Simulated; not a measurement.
System: Gd.

The calculation's input:

```
crystal:
  lattice:
    - [1.6355838399, 0.9443047703, 7.9790432505]
    - [-1.6355838399, 0.9443047703, 7.9790432505]
    - [0.0, -1.8886095406, 7.9790432505]
  atoms:
    - { symbol: Gd, position: [0.0, 0.0, 0.0] }
    - { symbol: Gd, position: [0.2229111, 0.2229111, 0.2229111] }
    - { symbol: Gd, position: [0.7770889, 0.7770889, 0.7770889] }
kpoints:
  mp_grid: { grid: [11, 11, 11] }
scf:
  occupations: { method: fermi_dirac, width: 0.1 }
hamiltonian:
  xc: pbe
  pseudopotentials: { kind: paw }
output:
  forces: true
  stress: true
  eigenvalues: true
  write_density: true
  write_potential: true
  elf: true
  volumetric_format: npy
```

Launched as:

```sh
dft run input.yaml --threads 2 --pin off --max-ram 6144MiB --backend cpu --events-out ev --progress --plain --runs-dir out
```

Below, planes, directions and counts refer to the conventional cell (a = 3.27 Å, b = 3.27 Å, c = 23.94 Å, α = 90.00°, β = 90.00°, γ = 120.00°).

Space group R-3m; a cell that goes back to a database of computed crystals (as listed there, or changed since), not necessarily the ambient phase; computed pressure about 4 GPa in this cell; computed without spin polarisation.

Theory: DFT, PBE, PAW with the program's default frozen-core files, scalar-relativistic.

Q: What will maps of the valence pseudo-density and electron localisation function show?

A: Gd–Gd (3.27 Å): the density is about 0.15 e/Å³ at the midpoint; the ELF is about 0.10 at the midpoint; no shared electron pair shows on this line.
Gd–Gd (3.27 Å): ρ is about 0.15 e/Å³ halfway; the ELF is about 0.10 at the midpoint (no localised pair shows between them).

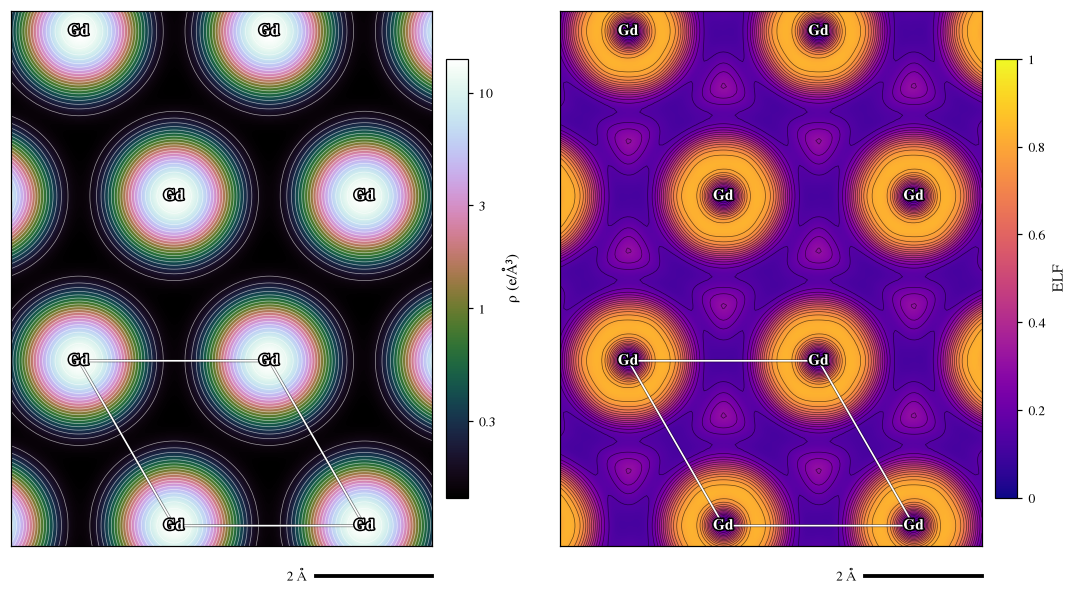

Computed valence pseudo-density and electron localisation function on the (001) plane of the conventional cell, in this order. 

In a PAW calculation such maps are meaningful between the atoms, not at the nuclei.

Cost: the run behind this (3 atoms in its input) took 13 s on 2 threads of Intel Xeon Platinum 8488C (Sapphire Rapids), with a peak memory of 0.68 GiB. The host was shared, and the program was a development build.
